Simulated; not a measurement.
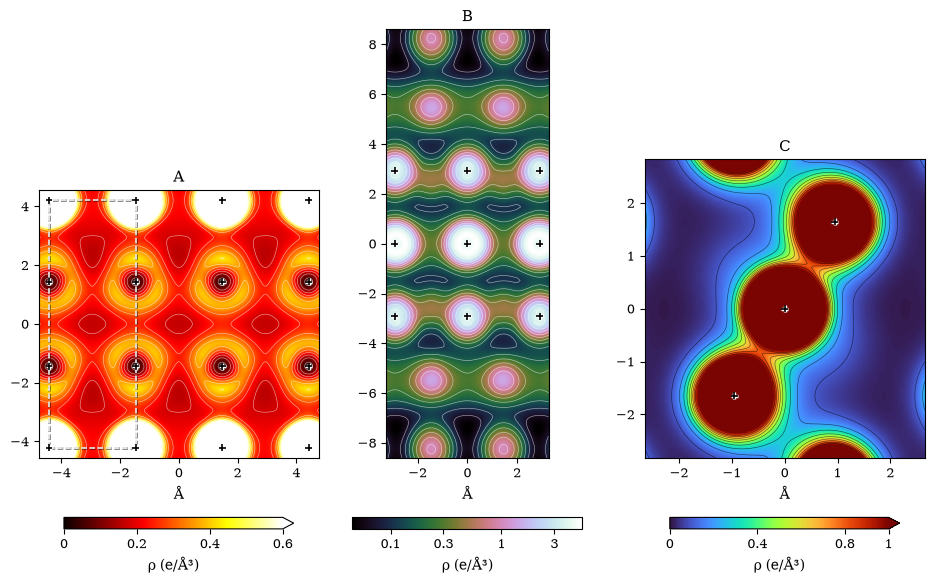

The valence electron density of 3 systems, each on a plane through atoms (crosses mark nuclei in the plane).

Computed with Kohn-Sham DFT of a periodic cell, PBEsol, built-in PAW.

System 1: MnO2, the (110) plane of the conventional cell. Space group P-3m1; a structure from a database of computed crystals, not necessarily the ambient phase; computed pressure about −2 GPa in this cell; spin-polarised.

```cif
data_structure
_symmetry_space_group_name_H-M 'P 1'
_symmetry_Int_Tables_number 1
_cell_length_a 2.8566
_cell_length_b 2.8566
_cell_length_c 4.6014
_cell_angle_alpha 90.000
_cell_angle_beta 90.000
_cell_angle_gamma 120.000
_cell_volume 32.52
loop_
_atom_site_label
_atom_site_type_symbol
_atom_site_fract_x
_atom_site_fract_y
_atom_site_fract_z
_atom_site_occupancy
Mn1 Mn 0.00000 0.00000 0.50000 1
O1 O 0.33333 0.66667 0.70629 1
O2 O 0.66667 0.33333 0.29371 1
```

System 2: TiSi2, the (010) plane of the conventional cell. Space group Immm; a structure from a database of computed crystals, not necessarily the ambient phase; computed pressure about −4 GPa in this cell.

```
CELL_PARAMETERS angstrom
2.94574 0.00000 0.00000
0.00000 3.42426 0.00000
0.00000 0.00000 8.42417
ATOMIC_POSITIONS crystal
Ti 0.00000 0.00000 0.00000
Ti 0.50000 0.50000 0.50000
Si 0.00000 0.00000 0.67008
Si 0.50000 0.50000 0.17008
Si 0.00000 0.00000 0.32992
Si 0.50000 0.50000 0.82992
```

System 3: WN2, the (010) plane of the conventional cell. Space group R-3m; computed pressure about −27 GPa in this cell.

> Match each panel to its system.

Panel A is system 2, TiSi2: the plane holds Ti and Si. Ti–Si (2.78 Å): ρ is about 0.27 e/Å³ halfway. Panel B is system 3, WN2: the plane holds W and N. W–W (2.91 Å): the density is about 0.34 e/Å³ at the midpoint. Panel C is system 1, MnO2: the plane holds Mn and O. Mn–O (1.90 Å): the density is about 0.81 e/Å³ at the midpoint.

Wall time of the runs with 3 atoms in the input: PBEsol single point (2 runs), 6.8 to 13 s each; PBEsol band structure, 13 s. They ran on one thread of Intel Xeon at 2.3 GHz. Launch command: `dft run input.yaml --threads 1 --pin off --max-ram 3584MiB --backend cpu --events-out ev --progress --plain --runs-dir out`. Each time covers all that its run computed. The hosts were shared, and the program was a development build.
